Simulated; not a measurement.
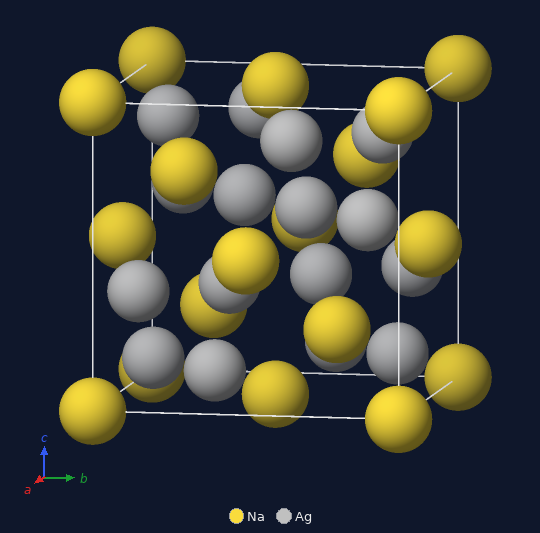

The crystal in a spheres-only representation, seen slightly off an axis. Atoms at the boundary of the conventional unit cell (the box) are drawn once for each face, edge or corner they touch. Cell: a = 7.85 Å, b = 7.85 Å, c = 7.85 Å, α = 90.00°, β = 90.00°, γ = 90.00°.

The structure comes from a structure as deposited in the Crystallography Open Database. Earlier steps of the study, as a rule a relaxation of our own, may have changed the cell and positions, so they can lie some per cent off the listed ones. It was run through an electronic-structure code as a DFT input.

> What can be read from this drawing?

The structure is one of NaAg2. Its lattice is face-centred cubic, its space group Fd-3m (No. 227). In terms of structure types, this is cubic Laves phase (C15, MgCu₂ type). Counting shared atoms by their share gives 8 Na, 16 Ag, or 24 atoms. Na bonds to twelve Ag and four Na (about 3.3 Å to Ag, 3.4 Å to Na). The coordination shell of Ag holds six Na and six Ag (about 3.3 Å to Na, 2.8 Å to Ag).

Method used: unnamed code, DFT PBEsol, scalar-relativistic, plane waves, PAW. It ran with a 420 eV plane-wave basis, k-points about 0.17 Å⁻¹ apart, Gaussian smearing of 0.1 eV, no spin polarisation.

> Classify it as metallic or gapped, with the value.

No gap: in this calculation bands cross the Fermi level.

> List the Bader charges.

Na +0.77 e; Ag -0.38 e.

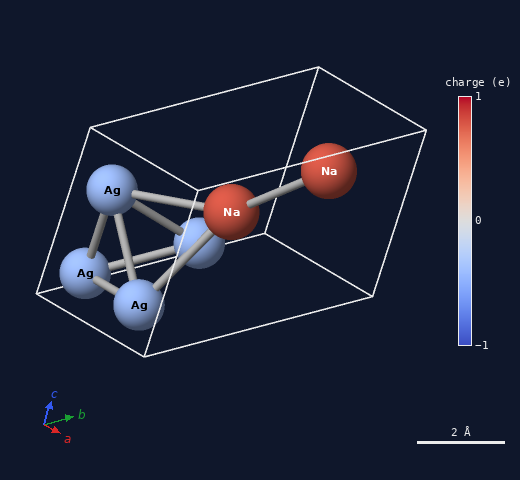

The atoms coloured by those charges. The run's cell of 6 atoms is drawn, so axes and origin can differ from the first picture.

> Is this the optimised geometry for these settings?

Yes. All forces vanish to within 0.01 eV/Å. The pressure is 0.0 GPa, close to zero.

Time and hardware: a run of the PBEsol single point behind this (6 atoms in its input) took 72 s of wall time on one thread of Arm Neoverse V1, with a peak memory of 0.6 GiB. The command was `dft run input.yaml --threads 1 --pin off --max-ram 2560MiB --backend cpu --events-out ev --progress --plain --runs-dir out`. The host was shared, so the time is rough. The program was a development build.
